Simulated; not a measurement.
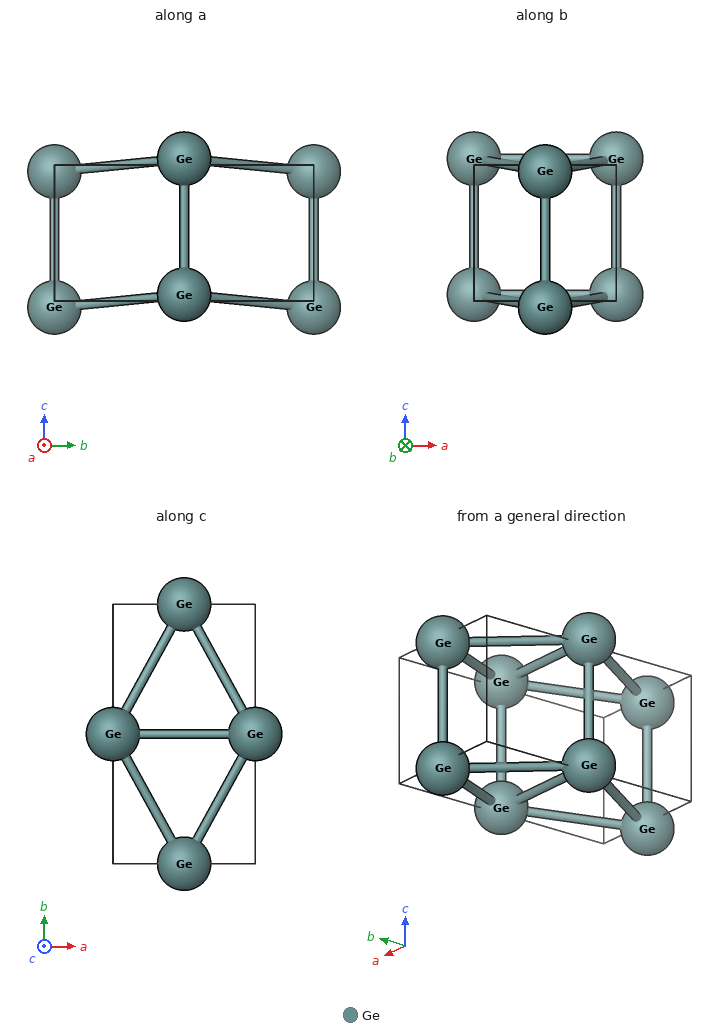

The crystal in a ball-and-stick representation, seen along the a axis, along the b axis, along the c axis and from a general direction. The frame is the conventional unit cell; atoms at its boundary are shown with their periodic copies.

Size of the cell: a = 2.765 Å, b = 5.039 Å, c = 2.643 Å, α = 90.00°, β = 90.00°, γ = 90.00°.

Connected in the drawing: Ge–Ge up to 2.93 Å (cut-off distances).

> Count the atoms in the cell.

2 (germanium), counting shared atoms by their share.

> State the space group and its number.

Pmmn (No. 59), with Ge on 2b.

The cell started as a structure listed in the Materials Project. The cell was then strained or its atoms displaced on purpose. It was run through an electronic-structure code as a DFT input.

The PBEsol single point behind this (2 atoms in its input) took 24 s of wall time on 2 threads of Arm Neoverse N1, with a peak memory of 0.75 GiB. The host was shared, and the program was a development build.
